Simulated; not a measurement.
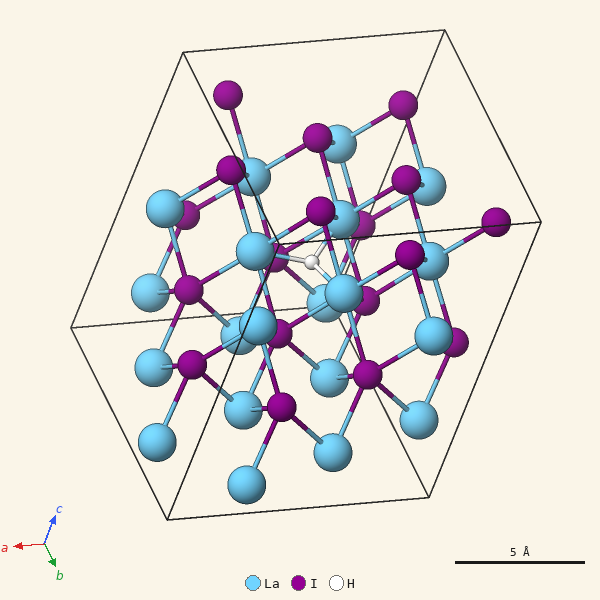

The image is a ball-and-stick drawing of a crystal, viewed from a general direction. The frame is the supercell; atoms at its boundary are shown with their periodic copies. The host is LaI, in a cell of 32 sites, and the cell is neutral.

### Identify the point defect.

An interstitial hydrogen atom. It is bonded to three La at about 2.3 Å.

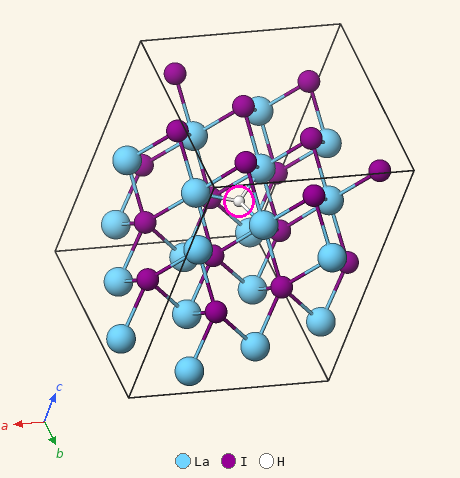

The same cell with a ring at the defect's site.

The atoms were relaxed in the host's cell with DFT PBE, scalar-relativistic, plane waves, PAW.

Timing: the PBE relaxation behind this (33 atoms in its input) took 5.3 min of wall time on 8 threads of Arm Neoverse V1, with a peak memory of 5.2 GiB. The machine was shared, and the program was a development build.
